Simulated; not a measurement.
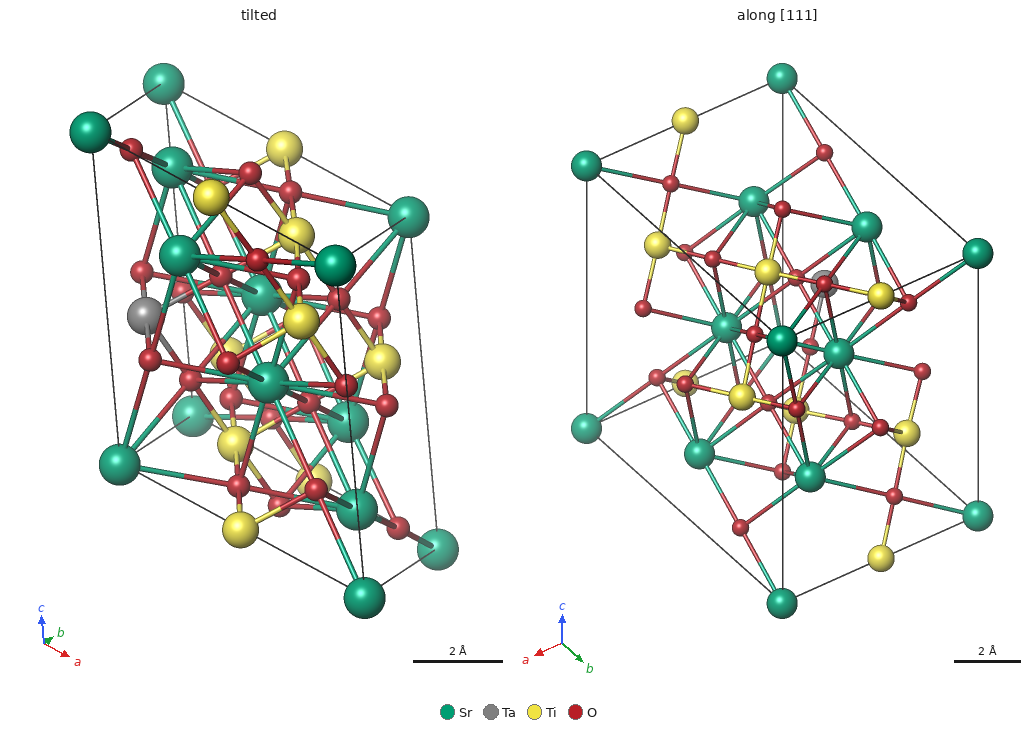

View slightly off an axis and along [111], drawn as a ball-and-stick model. The wireframe shows the simulation cell. Cell: a = 6.740 Å, b = 8.701 Å, c = 8.701 Å, α = 113.58°, β = 104.96°, γ = 104.96°.

In words:

Its composition is Sr$_{7}$TaTi$_{6}$O$_{21}$. It belongs to space group R-3 (No. 148) and has a rhombohedral (trigonal R) lattice. One cell contains 7 Sr, 1 Ta, 6 Ti, 21 O, 35 atoms in all. Each Sr has twelve O in a cuboctahedral arrangement at about 2.7 to 2.8 Å. The Ta atoms are each bonded to six O in an octahedral arrangement at about 2.0 Å. The coordination shell of Ti holds six O in an octahedral arrangement at about 1.9 to 2.0 Å. By contacts within bonding range, the coordination numbers are O 6. The bonds build a three-dimensional framework.

Origin of the cell: a structure listed in the Materials Project, repeated into a supercell with a point defect put in. The atoms were relaxed in a fixed cell with DFT PBEsol, scalar-relativistic, plane waves, PAW.

The PBEsol relaxation behind this (35 atoms in its input) took 1.8 min (wall time) on 8 threads of Arm Neoverse V2, with a peak memory of 2.7 GiB. Command: `dft run input.yaml --threads 8 --pin off --max-ram 16384MiB --backend cpu --events-out ev --progress --plain --runs-dir out`. The host was shared with other jobs. The program was a development build.
